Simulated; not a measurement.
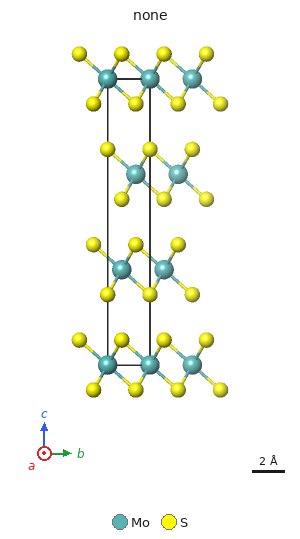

Solid MoS$_{2}$ (set up in R-3m), relaxed (cell and atoms) with several dispersion corrections. The picture shows the result with none. The picture is a ball-and-stick view of the conventional cell (3 times the calculation's cell), repeated 1 × 2 × 1 with one cell outlined, seen along the a axis. Lengths and directions refer to the drawn axes.

Computed with an electronic-structure code: PBEsol, built-in PAW. Set-up: plane-wave cutoff 420 eV; k-point mesh 10 × 10 × 10; occupations fermi-dirac; smearing width 0.05 eV; no spin polarisation; cell and atoms relaxed; force threshold 0.01 eV/Å.

| dispersion correction | volume (Å³/atom) | a (Å) | c (Å) |
| --- | --- | --- | --- |
| none | 17.196 | 3.126 | 18.287 |
| D3(BJ) | ? | ? | ? |
| D4 | 16.323 | 3.098 | 17.675 |
| D3(BJ)-ATM | 16.068 | 3.087 | 17.518 |

Fill in the missing row.

Answer. With D3(BJ) the volume is the smallest of the series, below D3(BJ)-ATM (16.068). The calculation gives 15.895 Å³/atom (a = 3.080 Å, c = 17.415 Å). In order of volume: D3(BJ) < D3(BJ)-ATM < D4 < none; the spread is 8.2 %.

Limits of the set-up: without a dispersion correction the spacing of layers or molecules that only dispersion holds together is unreliable.

Time and hardware: 4 timed runs behind this (inputs of 3 atoms) took 36 to 45 s of wall time each, on 2 threads of Intel Xeon at 2.5 GHz (Skylake/Cascade Lake). For example: PBEsol cell relaxation, 36 s; PBEsol+D3(BJ) cell relaxation, 39 s; PBEsol+D4 cell relaxation, 41 s. The times give a sense of scale, and aren't a controlled comparison. The hosts were shared, so the times are rough. The program was a development build.
